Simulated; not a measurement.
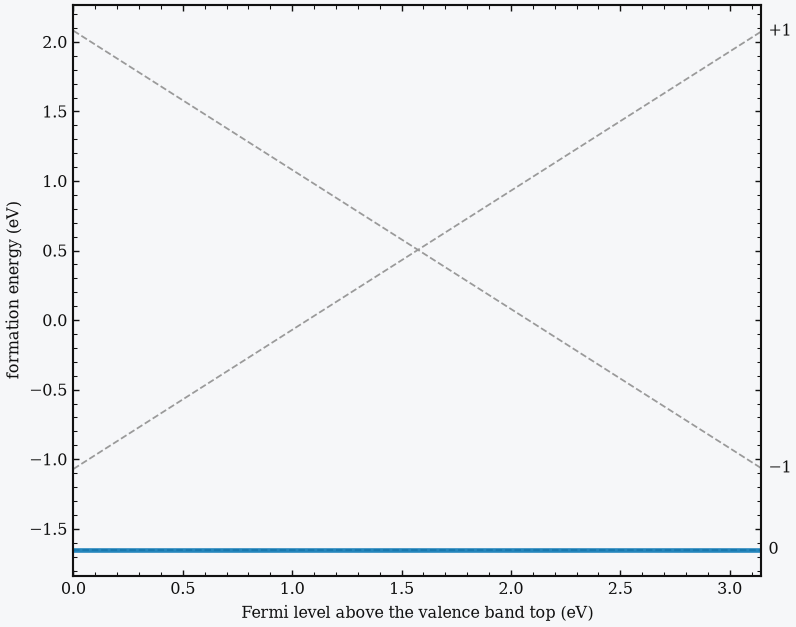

The plot gives the computed formation energy of each charge state against the Fermi level for substitution (removed S, added O) in BeS. The thick line follows the lowest charge state; the axis spans the host's computed gap.

Cell as given: a = 3.448 Å, b = 3.448 Å, c = 3.448 Å, α = 60.00°, β = 60.00°, γ = 60.00°; 2 atoms.

Method: charge states of a point defect in a periodic supercell, each relaxed, energies over the elements' standard states with the Fermi level at the host's valence band top, point-charge and potential alignment terms added, no band filling term, levels over that top; plane waves with PAW datasets; energies extrapolated to zero smearing. Level: PBE, allowed.

- host atoms in supercell: 32
- wave cutoff: 420 eV
- k mesh: 2×2×2
- occupations: Gaussian
- smearing width: 0.01 eV
- k shift: (0.5, 0.5, 0.5) (mesh steps)
- start displacement: 0 Å
- defect kind: substitution
- removed element: S
- added element: O
- defect place: (0.75, 0.75, 0.75) (fraction of the host cell vector)
- host gap: 3.145 eV
- static dielectric xx yy zz: (7.28, 7.28, 7.28)

Q: At which Fermi levels does the stable charge change?

A: Of the charges run, 0 is the lowest at every Fermi level in the gap, so no transition level between them lies inside it.

Q: Which charge is stable in p-type, intrinsic and n-type conditions?

A: Of the charges run, the lowest is 0 at the valence band top, 0 at mid-gap and 0 at the conduction band bottom, 3.15 eV higher.

Caveats: charged cell in a neutralising background; coarse k mesh; fractional moment from partly filled bands; narrow smearing for a metal; potential alignment in doubt; small supercell; symmetry that the supercell leaves at the site kept.

Wall time of the runs with 32 atoms in the input: PBE single point, 4.5 s; PBE relaxation (3 runs), 21 to 32 s each. They ran on 4 threads of Arm Neoverse V1. Launch command: `dft run input.yaml --threads 4 --pin off --max-ram 6144MiB --backend cpu --events-out ev --progress --plain --runs-dir out`. The times give a sense of scale, and aren't a controlled comparison. The machines were shared, so the times are rough. The program was a development build.
